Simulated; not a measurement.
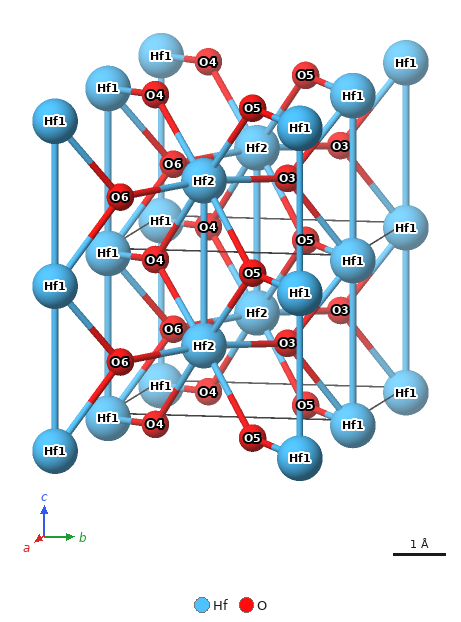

Fig. 1: The structure as given in the input (ball-and-stick view of the cell of the calculation, repeated 2 × 1 × 2, seen slightly off an axis; atoms are numbered from 1 in the order of the input). An atom can appear more than once, as a periodic image.

## What a change does: single-point calculation on HfO2

System: HfO2 (6 atoms in the cell).
Method of the first run: DFT PBEsol, scalar-relativistic, plane waves, PAW, PAW set soft_1, no spin polarisation.

The structure derives from a Materials Project entry. Text and figures count atoms from 1; the logs count them from 0 in places.

## The input, the first run
```yaml
crystal:
  lattice:
    - [4.8307835077, 0.0, 0.0]
    - [0.0, 4.8307835077, 0.0]
    - [0.0, 0.0, 3.2101828971]
  atoms:
    - { symbol: Hf, position: [0.0, 0.0, -0.0309951187] }
    - { symbol: Hf, position: [0.5, 0.5, 0.5309951187] }
    - { symbol: O, position: [0.1572912555, 0.7673255293, 0.4882965444] }
    - { symbol: O, position: [0.3427087445, 0.2673255293, 0.0117034556] }
    - { symbol: O, position: [0.6572912555, 0.7326744707, 0.0117034556] }
    - { symbol: O, position: [0.8427087445, 0.2326744707, 0.4882965444] }
basis:
  ecutwfc: 520.0
kpoints:
  mp_grid: { grid: [6, 6, 8] }
hamiltonian:
  xc: pbesol
  pseudopotentials: { kind: paw, paw: { folder: soft_1 } }
scf:
  occupations: { method: gaussian, width: 0.05 }
output:
  forces: true
  stress: true
  eigenvalues: true
```

Command:
```bash
dft run input.yaml --threads 2 --pin off --max-ram 4096MiB --backend cpu --events-out ev --progress --plain --runs-dir out
```

Hardware: 2 threads of Arm Neoverse N1, 98 GiB of memory available, shared host.

## Output, shortened to warnings, some set-up lines, iterations and results (the first run)
```
Warning: [file] the record states the generating functional pbe (its physics header spells it `PBE`), which answers neither for hamiltonian.xc's functional nor for the pbesol family's — results may be inconsistent (PPs are generated against a specific XC)
Warning: [file] the record states the generating functional pbe (its physics header spells it `PBE`), which answers neither for hamiltonian.xc's functional nor for the pbesol family's — results may be inconsistent (PPs are generated against a specific XC)
Basis set: ecut = 520 eV, 1955 PW (Γ), exchange–correlation on 72×72×48 points (8 copies of the dense FFT grid, shifted against one another)
Symmetry: 4 space group operations
k-points: 80 of 288 (time reversal used)
Initial density: superposition of atomic densities (chi_scale 0.1, normalization cell, long waves kept (reshape's long-wave potential 0.00 eV rms))
[...]
SCF iter   1: F=—  HF=-33453.147018 eV  |F-HF|=—  |Δ(HF+E_count)|=         —  Δρ=9.06e-2  dr2=5.02e0  ethr=3.10e-3  ⟨swp⟩=5.8  Hψ=11829  notcnv=0  defer=7
SCF iter   2: F=—  HF=-33451.980198 eV  |F-HF|=—  |Δ(HF+E_count)|=    1.17e0  Δρ=4.03e-2  dr2=1.14e0  ethr=3.10e-3  ⟨swp⟩=2.9  Hψ=7948  notcnv=0  defer=141
SCF iter   3: F=—  HF=-33451.656228 eV  |F-HF|=—  |Δ(HF+E_count)|=   3.24e-1  Δρ=2.18e-2  dr2=3.41e-1  ethr=1.50e-3  ⟨swp⟩=2.0  Hψ=6170  notcnv=0  defer=141
SCF iter   4: F=—  HF=-33451.581318 eV  |F-HF|=—  |Δ(HF+E_count)|=   7.49e-2  Δρ=8.03e-3  dr2=2.81e-2  ethr=4.49e-4  ⟨swp⟩=2.7  Hψ=7319  notcnv=0  defer=141
SCF iter   5: F=—  HF=-33451.597043 eV  |F-HF|=—  |Δ(HF+E_count)|=   1.57e-2  Δρ=3.47e-3  dr2=1.01e-2  ethr=3.70e-5  ⟨swp⟩=2.0  Hψ=6467  notcnv=0  defer=72
SCF iter   6: F=—  HF=-33451.591652 eV  |F-HF|=—  |Δ(HF+E_count)|=   5.39e-3  Δρ=8.38e-4  dr2=4.48e-4  ethr=1.33e-5  ⟨swp⟩=2.0  Hψ=6603  notcnv=0  defer=72
SCF iter   7: F=—  HF=-33451.592286 eV  |F-HF|=—  |Δ(HF+E_count)|=   6.34e-4  Δρ=4.75e-4  dr2=1.34e-4  ethr=5.89e-7  ⟨swp⟩=2.0  Hψ=6612  notcnv=0  defer=72
SCF iter   8: F=—  HF=-33451.592318 eV  |F-HF|=—  |Δ(HF+E_count)|=   3.25e-5  Δρ=6.17e-5  dr2=3.21e-6  ethr=1.76e-7  ⟨swp⟩=2.0  Hψ=6540  notcnv=0  defer=72
SCF iter   9: F=—  HF=-33451.592385 eV  |F-HF|=—  |Δ(HF+E_count)|=   6.67e-5  Δρ=1.25e-5  dr2=1.26e-7  ethr=4.23e-9  ⟨swp⟩=2.0  Hψ=6540  notcnv=0  defer=72
SCF iter  10: F=-33451.592385 eV  HF=-33451.592385 eV  |F-HF|=3.13e-9  |Δ(HF+E_count)|=   1.32e-7  Δρ=2.59e-6  dr2=4.29e-9  ethr=1.32e-10  ⟨swp⟩=10.2  Hψ=15872  notcnv=0
SCF 1 converged in 10 iterations: F = -33451.592385 eV  dr2 = 4.29e-9
SCF converged after 10 iterations
Free energy (F): -33451.592385 eV
Harris-Foulkes:  -33451.592385 eV  (|F-HF|=3.13e-9)
Internal energy: -33451.592385 eV  (E = F + TS)
E sigma→0 (E₀):  -33451.592385 eV
Fermi energy:    13.136842 eV
--- Per-component energies (eV) ---
  E_band       = -207.896609
  E_kinetic    = 1478.631237
  E_local      = -15392.772012  (includes V_loc(G=0)·N_el)
  E_nonlocal   = 354.099248
  E_hartree    = 7264.632545
  E_xc         = -809.320151
  E_vxc        = -868.682887  (∫ρ·V_xc dr)
  E_paw        = -15787.127444  (= ΣΔE_a)
  E_vpaw       = -308.439528  (= ΣTr[D̂ρ^β])
  E_aug_tail   = 0.000974  (compensation charges beyond the density's cutoff)
  E_ewald      = -10562.380046
  E_core_change = 2.643264  (= ΣΔE_core)
  E_smearing   = -0.000000  (= −TS)
  E_closure    = -0.000000  (closes the sum)
  Σ components = -33451.592385   (vs F -33451.592385, Δ=0.00e0)
--- Forces (eV/Å), atoms counted from 1 ---
  atom   1  Hf     0.00000000     0.00000000     0.50260822
  atom   2  Hf     0.00000000     0.00000000    -0.50260822
  atom   3  O      0.19638930     0.33605108     0.07819360
  atom   4  O     -0.19638930     0.33605108    -0.07819360
  atom   5  O      0.19638930    -0.33605108    -0.07819360
  atom   6  O     -0.19638930    -0.33605108     0.07819360
  max |Σ_I F_I| component: 1.11e-16 eV/Å
--- Stress (GPa, compression-positive) ---
       -3.095149       0.000000       0.000000
        0.000000      -5.543283       0.000000
        0.000000       0.000000      -3.134716
  P = ⅓ Tr σ = -3.9244 GPa (-39.244 kbar)
```

For the second run the input was changed thus:
```diff
-    - { symbol: O, position: [0.1572912555, 0.7673255293, 0.4882965444] }
-    - { symbol: O, position: [0.3427087445, 0.2673255293, 0.0117034556] }
-    - { symbol: O, position: [0.6572912555, 0.7326744707, 0.0117034556] }
-    - { symbol: O, position: [0.8427087445, 0.2326744707, 0.4882965444] }
+    - { symbol: O, position: [0.1384527705, 0.7484870443, 0.4882965444] }
+    - { symbol: O, position: [0.3615472295, 0.2484870443, 0.0117034556] }
+    - { symbol: O, position: [0.6384527705, 0.7515129557, 0.0117034556] }
+    - { symbol: O, position: [0.8615472295, 0.2515129557, 0.4882965444] }
```

Predict how the results change.

With the same functional and potentials, the second run lies 50.8 meV per atom higher. The gap on the mesh goes from 4.02 to 3.85 eV. The pressure goes from −3.92 to −8.36 GPa. The largest force goes from 0.503 to 0.939 eV/Å. The number of SCF iterations is the same.

## Output, shortened to warnings, some set-up lines, iterations and results (the second run)
```
Warning: [file] the record states the generating functional pbe (its physics header spells it `PBE`), which answers neither for hamiltonian.xc's functional nor for the pbesol family's — results may be inconsistent (PPs are generated against a specific XC)
Warning: [file] the record states the generating functional pbe (its physics header spells it `PBE`), which answers neither for hamiltonian.xc's functional nor for the pbesol family's — results may be inconsistent (PPs are generated against a specific XC)
Basis set: ecut = 520 eV, 1955 PW (Γ), exchange–correlation on 72×72×48 points (8 copies of the dense FFT grid, shifted against one another)
Symmetry: 4 space group operations
k-points: 80 of 288 (time reversal used)
Initial density: superposition of atomic densities (chi_scale 0.1, normalization cell, long waves kept (reshape's long-wave potential 0.00 eV rms))
[...]
SCF iter   1: F=—  HF=-33452.860111 eV  |F-HF|=—  |Δ(HF+E_count)|=         —  Δρ=9.30e-2  dr2=5.29e0  ethr=3.10e-3  ⟨swp⟩=5.9  Hψ=11854  notcnv=0  defer=8
SCF iter   2: F=—  HF=-33451.655864 eV  |F-HF|=—  |Δ(HF+E_count)|=    1.20e0  Δρ=4.05e-2  dr2=1.12e0  ethr=3.10e-3  ⟨swp⟩=2.9  Hψ=8032  notcnv=0  defer=141
SCF iter   3: F=—  HF=-33451.347524 eV  |F-HF|=—  |Δ(HF+E_count)|=   3.08e-1  Δρ=2.25e-2  dr2=3.58e-1  ethr=1.47e-3  ⟨swp⟩=2.0  Hψ=6122  notcnv=0  defer=141
SCF iter   4: F=—  HF=-33451.279445 eV  |F-HF|=—  |Δ(HF+E_count)|=   6.81e-2  Δρ=8.23e-3  dr2=2.73e-2  ethr=4.71e-4  ⟨swp⟩=2.5  Hψ=7180  notcnv=0  defer=141
SCF iter   5: F=—  HF=-33451.289679 eV  |F-HF|=—  |Δ(HF+E_count)|=   1.02e-2  Δρ=2.76e-3  dr2=7.42e-3  ethr=3.60e-5  ⟨swp⟩=2.0  Hψ=6290  notcnv=0  defer=80
SCF iter   6: F=—  HF=-33451.287009 eV  |F-HF|=—  |Δ(HF+E_count)|=   2.67e-3  Δρ=8.67e-4  dr2=4.49e-4  ethr=9.77e-6  ⟨swp⟩=2.0  Hψ=6557  notcnv=0  defer=80
SCF iter   7: F=—  HF=-33451.287433 eV  |F-HF|=—  |Δ(HF+E_count)|=   4.25e-4  Δρ=3.96e-4  dr2=1.02e-4  ethr=5.91e-7  ⟨swp⟩=2.0  Hψ=6589  notcnv=0  defer=80
SCF iter   8: F=—  HF=-33451.287460 eV  |F-HF|=—  |Δ(HF+E_count)|=   2.61e-5  Δρ=6.57e-5  dr2=3.25e-6  ethr=1.34e-7  ⟨swp⟩=2.0  Hψ=6165  notcnv=0  defer=80
SCF iter   9: F=—  HF=-33451.287361 eV  |F-HF|=—  |Δ(HF+E_count)|=   9.84e-5  Δρ=1.24e-5  dr2=1.04e-7  ethr=4.28e-9  ⟨swp⟩=2.2  Hψ=6539  notcnv=0  defer=80
SCF iter  10: F=-33451.287361 eV  HF=-33451.287361 eV  |F-HF|=2.41e-9  |Δ(HF+E_count)|=   9.80e-8  Δρ=2.77e-6  dr2=4.89e-9  ethr=1.32e-10  ⟨swp⟩=10.3  Hψ=15848  notcnv=0
SCF 1 converged in 10 iterations: F = -33451.287361 eV  dr2 = 4.89e-9
SCF converged after 10 iterations
Free energy (F): -33451.287361 eV
Harris-Foulkes:  -33451.287361 eV  (|F-HF|=2.41e-9)
Internal energy: -33451.287361 eV  (E = F + TS)
E sigma→0 (E₀):  -33451.287361 eV
Fermi energy:    13.122209 eV
--- Per-component energies (eV) ---
  E_band       = -208.628134
  E_kinetic    = 1474.996209
  E_local      = -15271.976882  (includes V_loc(G=0)·N_el)
  E_nonlocal   = 353.046569
  E_hartree    = 7204.160741
  E_xc         = -808.412960
  E_vxc        = -867.506042  (∫ρ·V_xc dr)
  E_paw        = -15785.510939  (= ΣΔE_a)
  E_vpaw       = -305.513953  (= ΣTr[D̂ρ^β])
  E_aug_tail   = 0.001007  (compensation charges beyond the density's cutoff)
  E_ewald      = -10620.234371
  E_core_change = 2.643264  (= ΣΔE_core)
  E_smearing   = -0.000000  (= −TS)
  E_closure    = -0.000000  (closes the sum)
  Σ components = -33451.287361   (vs F -33451.287361, Δ=0.00e0)
--- Forces (eV/Å), atoms counted from 1 ---
  atom   1  Hf     0.00000000     0.00000000     0.41952480
  atom   2  Hf     0.00000000     0.00000000    -0.41952480
  atom   3  O      0.35163711     0.85850221     0.14293267
  atom   4  O     -0.35163711     0.85850221    -0.14293267
  atom   5  O      0.35163711    -0.85850221    -0.14293267
  atom   6  O     -0.35163711    -0.85850221     0.14293267
  max |Σ_I F_I| component: 2.22e-16 eV/Å
--- Stress (GPa, compression-positive) ---
       -7.449068       0.000000       0.000000
        0.000000     -10.473773       0.000000
        0.000000       0.000000      -7.156958
  P = ⅓ Tr σ = -8.3599 GPa (-83.599 kbar)
```

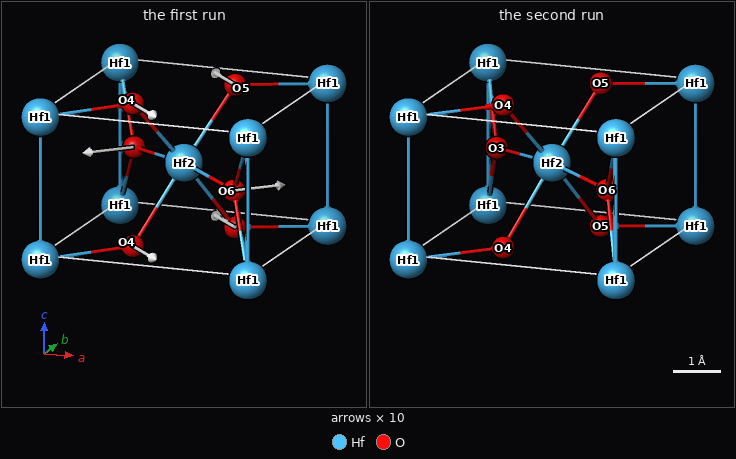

Fig. 2: The two input geometries at one scale (ball-and-stick view of the cell of the calculation, seen slightly off an axis). The white arrows on the first give the shifts of the atoms relative to the cell, magnified 10 times. The largest moves, 0.13 Å, are those of O3, O4, O5 and O6. Hf stays in place. The lattice vectors keep their values. Among the contacts that change: Hf1–O3 2.055 → 2.075 Å, Hf1–O4 2.104 → 2.124 Å.

## The two runs side by side

| quantity | the first run | the second run |
| --- | --- | --- |
| outcome | converged | converged |
| free energy per atom (eV) | −5575.2654 | −5575.2146 |
| gap on the mesh (eV) | 4.02 | 3.85 |
| pressure (GPa) | −3.92 | −8.36 |
| largest force (eV/Å) | 0.503 | 0.939 |
| SCF iterations | 10 | 10 |
| irreducible k-points | 80 | 80 |
| plane waves at Γ | 1955 | 1955 |
| wall time (shared host) | 37 s | 38 s |

For both runs: Warnings: the PAW datasets were made with another functional. Spin–orbit coupling is left out, which matters for Hf. For the second run: The cell is under a tension of 8.4 GPa at this level, so it is not at its volume of zero pressure.
